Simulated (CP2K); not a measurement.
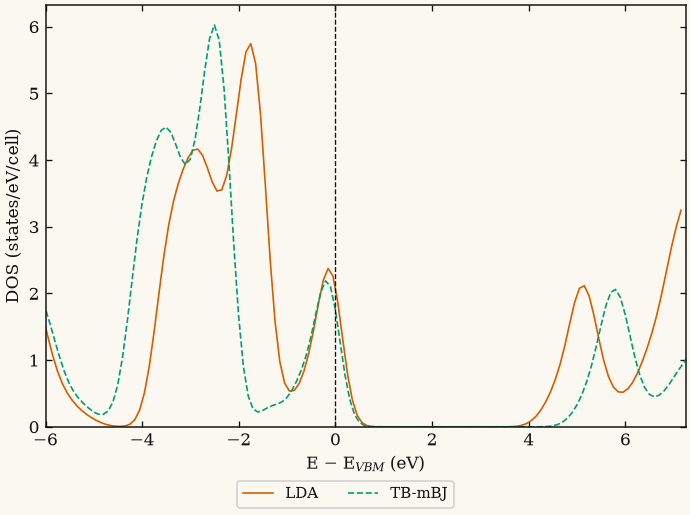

Total densities of states of fluorite-type PbF2, space group Fm-3m, 3 atoms in the primitive cell (cubic a = 5.927 Å), by two methods on the same cell. The DOS curves are built from the levels of the k mesh with Gaussians 0.55 eV wide, which also blur the band edges; ripples of that width can come from the mesh. Each is counted from its own valence-band top.

### How do the methods compare?

LDA gives a gap of 4.17 eV and TB-mBJ gives a gap of 4.84 eV. In the window shown, the tallest filled peak lies at −1.8 eV in LDA and −2.5 eV in TB-mBJ.

Settings. LDA: GTH_POTENTIALS Pb GTH-PADE-q4, F GTH-PADE-q7; TZVP-MOLOPT-PBE-GTH basis, no spin polarisation, no spin-orbit coupling, 8×8×8 k mesh, Fermi-Dirac smearing of 0.1 eV (CP2K 2026.2). TB-mBJ: POTENTIAL_UZH Pb GTH-PBE-q4, F GTH-PBE-q7; TZVP-MOLOPT-PBE-GTH basis, no spin polarisation, no spin-orbit coupling, 8×8×8 k mesh, Fermi-Dirac smearing of 0.01 eV (CP2K 2026.2).

Gaps are the smallest over all k points computed. The basis of atomic orbitals isn't converged, which shifts gaps and empty levels. Spin-orbit coupling is left out, which matters for Pb. TB-mBJ: this is a model potential without an energy functional, so only levels have meaning. TB-mBJ: the potentials were made for another functional. The cell is at −5 GPa in LDA.

Wall times with 3 atoms in the input: LDA band structure, 42 s; TB-mBJ band structure, 2.5 min. They ran on one thread of AMD EPYC 7R43 (Zen 3). Launch command: `OMP_NUM_THREADS=1 cp2k.psmp -i pbf2_bands.inp -o pbf2_bands.out`. This isn't a like-for-like benchmark. The hosts were shared, so the times are rough.
